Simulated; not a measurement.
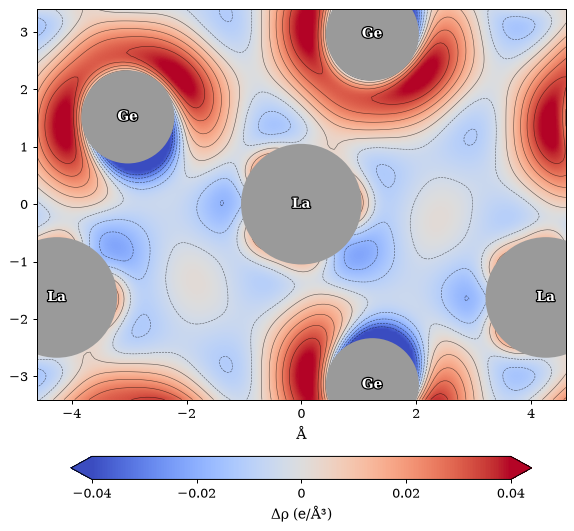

Figure. LaGe. Bonding charge density, ρ(crystal) − Σ ρ(neutral atoms): a map on the (010) plane of the conventional cell, with grey discs over the atomic cores. Cores are masked to 1.0 Å (La) and 0.8 Å (Ge).

Space group Pnma. The cell comes from a database of computed structures, not from a measurement.

The calculation used DFT PBE, scalar-relativistic, plane waves, PAW.

Core electrons are frozen (PAW), so the fields are smoothed inside the atomic spheres.

**Read the map: where is density gained and where lost?**

Ge–Ge (2.70 Å): Δρ is +0.04 e/Å³ at the midpoint (this contact isn't in the plane drawn).
- Ge–La (3.17 Å): Δρ is +0.015 e/Å³ at the midpoint.
- Over the whole cell, outside the masked cores, the largest gain, 0.04 e/Å³, lies 1.3 Å from a germanium nucleus, and the largest loss lies at the edge of the masked core of Ge.
- The rearranged charge, half the integral of |Δρ|, is about 0.17 e an atom.
- Bader charges: La +1.14 and Ge −1.14 e. Among metals such charges hang on how the charge between the atoms is shared out.

The run behind this (8 atoms in its input) took 1.8 min of wall time on 2 threads of Arm Neoverse N1, with a peak memory of 0.87 GiB. Launch command: `dft run input.yaml --threads 2 --pin off --max-ram 4096MiB --backend cpu --events-out ev --progress --plain --runs-dir out`. The host was shared, and the program was a development build.
